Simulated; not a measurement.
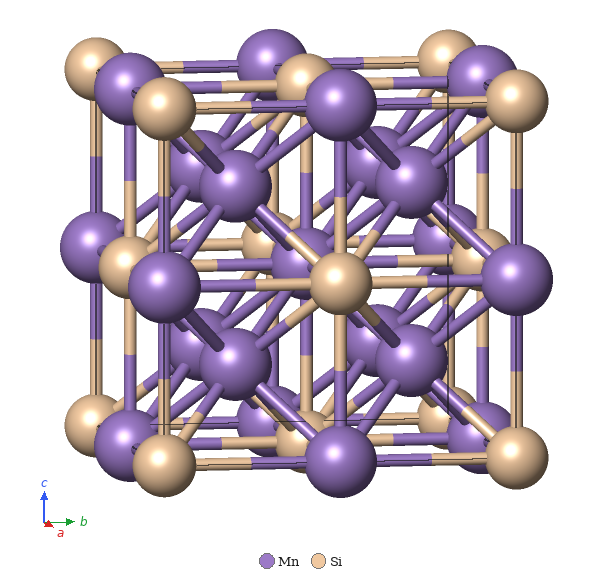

An orthographic ball-and-stick view of the structure, slightly off an axis. The wireframe shows the conventional unit cell.

Pairs joined by sticks: Mn–Mn up to 2.56 Å, Mn–Si up to 3.12 Å (cut-off distances).

The composition is Mn₃Si.

Question: Which prototype does it follow?

Answer: D0₃ (BiF₃ or Fe₃Al type).

Question: How far does the bonding extend?

Answer: The bonds build a three-dimensional framework.

The model was built from a structure as deposited in the Crystallography Open Database. Earlier steps of the study may have refined or changed the cell and positions. It was the input of a calculation with the program.

Cost: a run of the LDA single point behind this (4 atoms in its input) took 55 s of wall time on 4 threads of Arm Neoverse V2, with a peak memory of 0.83 GiB. The host was shared, so the time is rough. The program was a development build.
